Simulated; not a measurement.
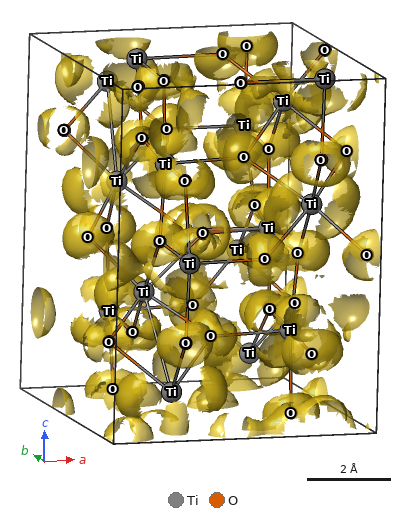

Interstitial O in TiO2 (48-site supercell, charge −1 at the neutral defect's positions). Change of density from the neutral defect, for each electron added, positive where density is gained: yellow surfaces at +0.003, none at −0.003 1/Å³, in the supercell (defect at the centre) seen slightly off an axis (the regions close to the nuclei are left out). Cores are masked to 1.0 Å (Ti) and 0.6 Å (O).

Host space group Imma; k mesh 2×2×2, Gaussian smearing of 0.05 eV; spin-polarised; the charge is compensated by a uniform background, with no correction for the cell's size. The O atom has relaxed 1.0 Å away from where it was put; distances are from its end position. The host cell comes from a database of computed structures, not from a measurement. Periodic copies of the defect are only 6.6 Å apart, so its states may overlap. The defect started at one place with small seeded moments; other sites and spin states weren't tried.

Level of theory: DFT PBE, scalar-relativistic, plane waves, PAW.

Core electrons are frozen (PAW), so the fields are smoothed inside the atomic spheres.

Does the defect hold the charge?

The map is the change of the whole density, so it holds the host's screening as well as the carrier: under 10 % of it stands above the even share that like atoms far from the site hold, and under 10 % lies on the four atoms within 2.1 Å of the site, out of 49. Shares are sums over atomic cells sized by the Bader volumes. The moment goes from 0.0 to 0.3 μB; a value that isn't whole means levels partly filled under the smearing. The charged cell has no gap at its Fermi level and the moment changes by less than the charge: the charge is exchanged largely with partly filled bands or levels, so in this small cell it isn't a clean charge state of the defect, whatever the isolated defect does.

Cost: 4 timed runs behind this (inputs of 48 to 49 atoms) took 15 s to 18 min of wall time each, on 4 threads of Arm Neoverse V2. Launch command: `dft run input.yaml --threads 4 --pin off --max-ram 10240MiB --backend cpu --events-out ev --progress --plain --runs-dir out`. The machines were shared, and the program was a development build.
